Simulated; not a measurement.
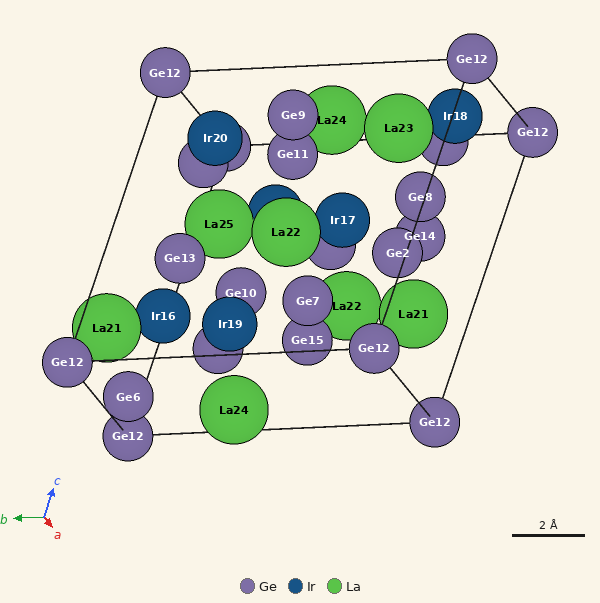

**Figure 1.** The structure (spheres-only view of the cell of the calculation, seen at an oblique angle; atoms are numbered from 1 in the order of the input). An atom can appear more than once, as a periodic image.

# LaGe₃Ir: a changed input and its effect

System: LaGe₃Ir (25 atoms in the cell).
Method of run A: DFT PBE, scalar-relativistic, plane waves, PAW, no spin polarisation.

The structure derives from a Materials Project entry. Text and figures count atoms from 1; the logs count them from 0 in places.

## Input, run A
```yaml
crystal:
  lattice:
    - [-6.713434867, -2.2378116223, 5.0845122891]
    - [-2.2378116223, 6.713434867, -5.0845122891]
    - [2.2378116223, -6.713434867, -5.0845122891]
  atoms:
    - { symbol: Ge, position: [0.5, 0.6574982183, 0.1574982183] }
    - { symbol: Ge, position: [0.1, 0.0574982183, 0.3574982183] }
    - { symbol: Ge, position: [0.3, 0.8574982183, 0.7574982183] }
    - { symbol: Ge, position: [0.9, 0.2574982183, 0.9574982183] }
    - { symbol: Ge, position: [0.7, 0.4574982183, 0.5574982183] }
    - { symbol: Ge, position: [0.7, 0.9574982183, 0.0574982183] }
    - { symbol: Ge, position: [0.3, 0.3574982183, 0.2574982183] }
    - { symbol: Ge, position: [0.5, 0.1574982183, 0.6574982183] }
    - { symbol: Ge, position: [0.1, 0.5574982183, 0.8574982183] }
    - { symbol: Ge, position: [0.9, 0.7574982183, 0.4574982183] }
    - { symbol: Ge, position: [0.4, 0.5994938989, 0.7994938989] }
    - { symbol: Ge, position: [1.0, 0.9994938989, 0.9994938989] }
    - { symbol: Ge, position: [0.2, 0.7994938989, 0.3994938989] }
    - { symbol: Ge, position: [0.8, 0.1994938989, 0.5994938989] }
    - { symbol: Ge, position: [0.6, 0.3994938989, 0.1994938989] }
    - { symbol: Ir, position: [0.8, 0.9614215968, 0.3614215968] }
    - { symbol: Ir, position: [0.4, 0.3614215968, 0.5614215968] }
    - { symbol: Ir, position: [0.6, 0.1614215968, 0.9614215968] }
    - { symbol: Ir, position: [0.2, 0.5614215968, 0.1614215968] }
    - { symbol: Ir, position: [1.0, 0.7614215968, 0.7614215968] }
    - { symbol: La, position: [0.4, 0.0210505776, 0.2210505776] }
    - { symbol: La, position: [1.0, 0.4210505776, 0.4210505776] }
    - { symbol: La, position: [0.2, 0.2210505776, 0.8210505776] }
    - { symbol: La, position: [0.8, 0.6210505776, 0.0210505776] }
    - { symbol: La, position: [0.6, 0.8210505776, 0.6210505776] }
basis:
  ecutwfc: 420
  xc_grid: 2
kpoints:
  mp_grid: { grid: [3, 3, 3], shift: [0.0, 0.0, 0.0] }
hamiltonian:
  xc: pbe
scf:
  occupations: { method: gaussian, width: 0.05 }
output:
  forces: true
  stress: true
  eigenvalues: true
  write_density: true
  write_potential: true
  elf: true
  volumetric_format: npy
```

Command:
```bash
dft run input.yaml --threads 8 --pin off --max-ram 14336MiB --backend cpu --events-out ev --progress --plain --runs-dir out
```

Hardware: 8 threads of Arm Neoverse V2, 24 GiB of memory available, shared host.

## Output, shortened to warnings, some set-up lines, iterations and results (run A)
```
Basis set: ecut = 420 eV, 9957 PW (Γ), exchange–correlation on 120×120×120 points (8 copies of the dense FFT grid, shifted against one another)
Symmetry: 20 space group operations
k-points: 6 of 27 (time reversal used)
Initial density: superposition of atomic densities (neutral atoms: chi_scale 0, normalization atom), corrected by the library's trained network
[...]
SCF iter   1: F=—  HF=-155369.748066 eV  |F-HF|=—  |Δ(HF+E_count)|=         —  Δρ=3.40e-3  dr2=5.62e-2  ethr=1.77e-3  ⟨swp⟩=5.8  Hψ=4117  notcnv=0
SCF iter   2: F=—  HF=-155369.751615 eV  |F-HF|=—  |Δ(HF+E_count)|=   3.55e-3  Δρ=1.78e-3  dr2=1.08e-2  ethr=1.61e-5  ⟨swp⟩=3.0  Hψ=2521  notcnv=0  defer=19
SCF iter   3: F=—  HF=-155369.754681 eV  |F-HF|=—  |Δ(HF+E_count)|=   3.07e-3  Δρ=4.45e-4  dr2=8.57e-4  ethr=3.07e-6  ⟨swp⟩=2.0  Hψ=1517  notcnv=0  defer=19
SCF iter   4: F=—  HF=-155369.754963 eV  |F-HF|=—  |Δ(HF+E_count)|=   2.82e-4  Δρ=1.06e-4  dr2=4.66e-5  ethr=2.45e-7  ⟨swp⟩=2.2  Hψ=1641  notcnv=0  defer=19
SCF iter   5: F=—  HF=-155369.755503 eV  |F-HF|=—  |Δ(HF+E_count)|=   5.40e-4  Δρ=2.26e-5  dr2=2.23e-6  ethr=1.33e-8  ⟨swp⟩=2.0  Hψ=2058  notcnv=0  defer=19
SCF iter   6: F=—  HF=-155369.755504 eV  |F-HF|=—  |Δ(HF+E_count)|=   1.14e-6  Δρ=8.46e-6  dr2=2.86e-7  ethr=6.36e-10  ⟨swp⟩=2.0  Hψ=1989  notcnv=0  defer=19
SCF iter   7: F=-155369.755504 eV  HF=-155369.755504 eV  |F-HF|=5.44e-8  |Δ(HF+E_count)|=   4.44e-8  Δρ=3.73e-6  dr2=5.77e-8  ethr=2.86e-11  ⟨swp⟩=14.0  Hψ=11050  notcnv=0
SCF 1 converged in 7 iterations: F = -155369.755504 eV  dr2 = 5.77e-8
SCF converged after 7 iterations
Free energy (F): -155369.755504 eV
Harris-Foulkes:  -155369.755504 eV  (|F-HF|=5.44e-8)
Internal energy: -155369.739176 eV  (E = F + TS)
E sigma→0 (E₀):  -155369.747340 eV
Entropy (-TS):   -0.016327 eV (-0.653 meV/atom)
Fermi energy:    13.844410 eV
--- Per-component energies (eV) ---
  E_band       = -2603.376975
  E_kinetic    = 5749.838481
  E_local      = -45303.637150  (includes V_loc(G=0)·N_el)
  E_nonlocal   = 7116.090733
  E_hartree    = 19607.203551
  E_xc         = -3177.526938
  E_vxc        = -3217.810022  (∫ρ·V_xc dr)
  E_paw        = -103494.726729  (= ΣΔE_a)
  E_vpaw       = -6162.285852  (= ΣTr[D̂ρ^β])
  E_aug_tail   = 0.005595  (compensation charges beyond the density's cutoff)
  E_ewald      = -35866.986721
  E_smearing   = -0.016327  (= −TS)
  E_closure    = -0.000000  (closes the sum)
  Σ components = -155369.755504   (vs F -155369.755504, Δ=0.00e0)
--- Forces (eV/Å), atoms counted from 1 ---
  atom   1  Ge     0.00000000    -0.00000000    -0.00170214
  atom   2  Ge     0.00000000    -0.00000000    -0.00170214
  atom   3  Ge     0.00000000     0.00000000    -0.00170214
  atom   4  Ge     0.00000000    -0.00000000    -0.00170214
  atom   5  Ge     0.00000000    -0.00000000    -0.00170214
  atom   6  Ge     0.00000000     0.00000000    -0.00170214
  atom   7  Ge    -0.00000000     0.00000000    -0.00170214
  atom   8  Ge     0.00000000     0.00000000    -0.00170214
  atom   9  Ge     0.00000000     0.00000000    -0.00170214
  atom  10  Ge    -0.00000000     0.00000000    -0.00170214
  atom  11  Ge    -0.00000000    -0.00000000     0.01125698
  atom  12  Ge    -0.00000000     0.00000000     0.01125698
  atom  13  Ge    -0.00000000     0.00000000     0.01125698
  atom  14  Ge    -0.00000000     0.00000000     0.01125698
  atom  15  Ge    -0.00000000     0.00000000     0.01125698
  atom  16  Ir    -0.00000000    -0.00000000     0.00405867
  atom  17  Ir    -0.00000000    -0.00000000     0.00405867
  atom  18  Ir    -0.00000000    -0.00000000     0.00405867
  atom  19  Ir    -0.00000000     0.00000000     0.00405867
  atom  20  Ir    -0.00000000     0.00000000     0.00405867
  atom  21  La    -0.00000000     0.00000000    -0.01192578
  atom  22  La     0.00000000    -0.00000000    -0.01192578
  atom  23  La    -0.00000000    -0.00000000    -0.01192578
  atom  24  La     0.00000000     0.00000000    -0.01192578
  atom  25  La     0.00000000     0.00000000    -0.01192578
  max |Σ_I F_I| component: 7.20e-5 eV/Å
--- Stress (GPa, compression-positive) ---
       -0.122524      -0.000000       0.000000
        0.000000      -0.122524       0.000000
        0.000000       0.000000      -0.232954
  P = ⅓ Tr σ = -0.1593 GPa (-1.593 kbar)
```

The input of run B differs as follows (lines with − go, lines with + come):
```diff
+  mixing: { preconditioner: kerker_dos }
+  initial_density: { chi_scale: 0.3 }
-  write_density: true
-  write_potential: true
-  elf: true
-  volumetric_format: npy
```

Predict how the results change.

Both reach the same energy, so the change doesn't alter the result. The SCF takes 16 iterations against 7. On the same kind of shared host run B took about 1.8 times as long. The two runs start from different initial densities, which also moves the count.

## Output, shortened to warnings, some set-up lines, iterations and results (run B)
```
Basis set: ecut = 420 eV, 9957 PW (Γ), exchange–correlation on 120×120×120 points (8 copies of the dense FFT grid, shifted against one another)
Symmetry: 20 space group operations
k-points: 6 of 27 (time reversal used)
Initial density: superposition of atomic densities (chi_scale 0.3, normalization cell, long waves kept (reshape's long-wave potential 0.00 eV rms))
[...]
SCF iter   1: F=—  HF=-155695.977171 eV  |F-HF|=—  |Δ(HF+E_count)|=         —  Δρ=1.01e0  dr2=9.38e3  ethr=3.10e-3  ⟨swp⟩=5.5  Hψ=4019  notcnv=0  defer=8
SCF iter   2: F=—  HF=-155744.650596 eV  |F-HF|=—  |Δ(HF+E_count)|=    4.87e1  Δρ=3.73e-1  dr2=7.95e2  ethr=3.10e-3  ⟨swp⟩=13.5  Hψ=6965  notcnv=0  defer=170
SCF iter   3: F=—  HF=-155583.599142 eV  |F-HF|=—  |Δ(HF+E_count)|=    1.61e2  Δρ=2.61e-1  dr2=3.96e2  ethr=3.10e-3  ⟨swp⟩=8.3  Hψ=3778  notcnv=0  defer=132
SCF iter   4: F=—  HF=-155424.875485 eV  |F-HF|=—  |Δ(HF+E_count)|=    1.59e2  Δρ=1.26e-1  dr2=1.44e2  ethr=3.10e-3  ⟨swp⟩=6.3  Hψ=3940  notcnv=0  defer=129
SCF iter   5: F=—  HF=-155407.449918 eV  |F-HF|=—  |Δ(HF+E_count)|=    1.74e1  Δρ=9.89e-2  dr2=7.32e1  ethr=3.10e-3  ⟨swp⟩=5.5  Hψ=4107  notcnv=0  defer=38
[... 7 lines ...]
SCF iter  13: F=—  HF=-155369.754961 eV  |F-HF|=—  |Δ(HF+E_count)|=   2.85e-5  Δρ=4.99e-5  dr2=2.11e-5  ethr=5.00e-8  ⟨swp⟩=2.8  Hψ=2040  notcnv=0  defer=172
SCF iter  14: F=—  HF=-155369.755504 eV  |F-HF|=—  |Δ(HF+E_count)|=   5.43e-4  Δρ=6.49e-6  dr2=2.77e-7  ethr=6.02e-9  ⟨swp⟩=3.5  Hψ=2271  notcnv=0  defer=172
SCF iter  15: F=—  HF=-155369.755504 eV  |F-HF|=—  |Δ(HF+E_count)|=   3.88e-8  Δρ=3.93e-6  dr2=1.09e-7  ethr=2.86e-11  ⟨swp⟩=18.5  Hψ=9958  notcnv=0
SCF iter  16: F=-155369.755504 eV  HF=-155369.755504 eV  |F-HF|=8.44e-9  |Δ(HF+E_count)|=   2.11e-8  Δρ=1.31e-6  dr2=1.10e-8  ethr=2.86e-11  ⟨swp⟩=5.0  Hψ=5130  notcnv=0
SCF 1 converged in 16 iterations: F = -155369.755504 eV  dr2 = 1.10e-8
SCF converged after 16 iterations
Free energy (F): -155369.755504 eV
Harris-Foulkes:  -155369.755504 eV  (|F-HF|=8.44e-9)
Internal energy: -155369.739176 eV  (E = F + TS)
E sigma→0 (E₀):  -155369.747340 eV
Entropy (-TS):   -0.016328 eV (-0.653 meV/atom)
Fermi energy:    13.844421 eV
--- Per-component energies (eV) ---
  E_band       = -2603.383547
  E_kinetic    = 5749.834084
  E_local      = -45303.642116  (includes V_loc(G=0)·N_el)
  E_nonlocal   = 7116.085409
  E_hartree    = 19607.210157
  E_xc         = -3177.526340
  E_vxc        = -3217.809241  (∫ρ·V_xc dr)
  E_paw        = -103494.719245  (= ΣΔE_a)
  E_vpaw       = -6162.286411  (= ΣTr[D̂ρ^β])
  E_aug_tail   = 0.005595  (compensation charges beyond the density's cutoff)
  E_ewald      = -35866.986721
  E_smearing   = -0.016328  (= −TS)
  E_closure    = -0.000000  (closes the sum)
  Σ components = -155369.755504   (vs F -155369.755504, Δ=0.00e0)
--- Forces (eV/Å), atoms counted from 1 ---
  atom   1  Ge     0.00000000    -0.00000000    -0.00170461
  atom   2  Ge     0.00000000    -0.00000000    -0.00170461
  atom   3  Ge     0.00000000    -0.00000000    -0.00170461
  atom   4  Ge     0.00000000    -0.00000000    -0.00170461
  atom   5  Ge     0.00000000    -0.00000000    -0.00170461
  atom   6  Ge     0.00000000     0.00000000    -0.00170461
  atom   7  Ge    -0.00000000     0.00000000    -0.00170461
  atom   8  Ge     0.00000000     0.00000000    -0.00170461
  atom   9  Ge     0.00000000     0.00000000    -0.00170461
  atom  10  Ge     0.00000000     0.00000000    -0.00170461
  atom  11  Ge    -0.00000000     0.00000000     0.01124460
  atom  12  Ge    -0.00000000     0.00000000     0.01124460
  atom  13  Ge    -0.00000000     0.00000000     0.01124460
  atom  14  Ge    -0.00000000     0.00000000     0.01124460
  atom  15  Ge    -0.00000000     0.00000000     0.01124460
  atom  16  Ir    -0.00000000     0.00000000     0.00405938
  atom  17  Ir    -0.00000000    -0.00000000     0.00405938
  atom  18  Ir    -0.00000000    -0.00000000     0.00405938
  atom  19  Ir    -0.00000000     0.00000000     0.00405938
  atom  20  Ir    -0.00000000    -0.00000000     0.00405938
  atom  21  La    -0.00000000     0.00000000    -0.01189355
  atom  22  La    -0.00000000     0.00000000    -0.01189355
  atom  23  La    -0.00000000    -0.00000000    -0.01189355
  atom  24  La    -0.00000000    -0.00000000    -0.01189355
  atom  25  La     0.00000000    -0.00000000    -0.01189355
  max |Σ_I F_I| component: 6.10e-6 eV/Å
--- Stress (GPa, compression-positive) ---
       -0.122497       0.000000       0.000000
       -0.000000      -0.122497       0.000000
       -0.000000       0.000000      -0.233040
  P = ⅓ Tr σ = -0.1593 GPa (-1.593 kbar)
```

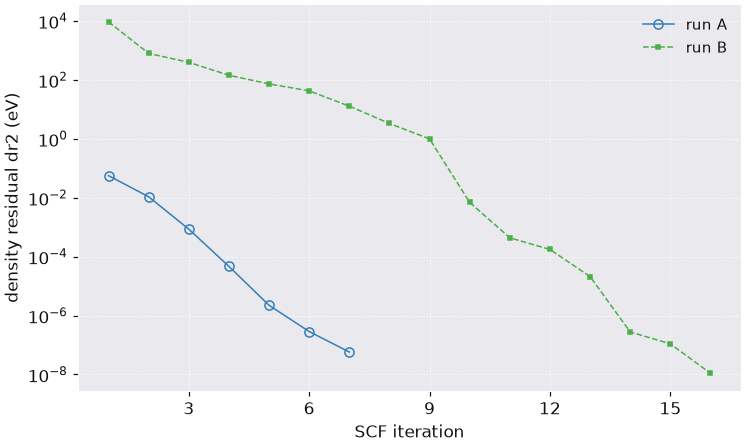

**Figure 2.** Convergence of the two runs: density residual dr2 against the SCF iteration. Run A takes 7 iterations in all, and run B takes 16.

## The two runs side by side

| quantity | run A | run B |
| --- | --- | --- |
| outcome | converged | converged |
| free energy per atom (eV) | −6214.7902 | −6214.7902 |
| energy per atom, smearing taken to zero (eV) | −6214.7899 | −6214.7899 |
| gap on the mesh (eV) | 0.00 | 0.00 |
| pressure (GPa) | −0.16 | −0.16 |
| largest force (eV/Å) | 0.012 | 0.012 |
| SCF iterations | 7 | 16 |
| irreducible k-points | 6 | 6 |
| plane waves at Γ | 9957 | 9957 |
| wall time (shared host) | 17 s | 31 s |

For both runs: Spin–orbit coupling is left out, which matters for Ir.
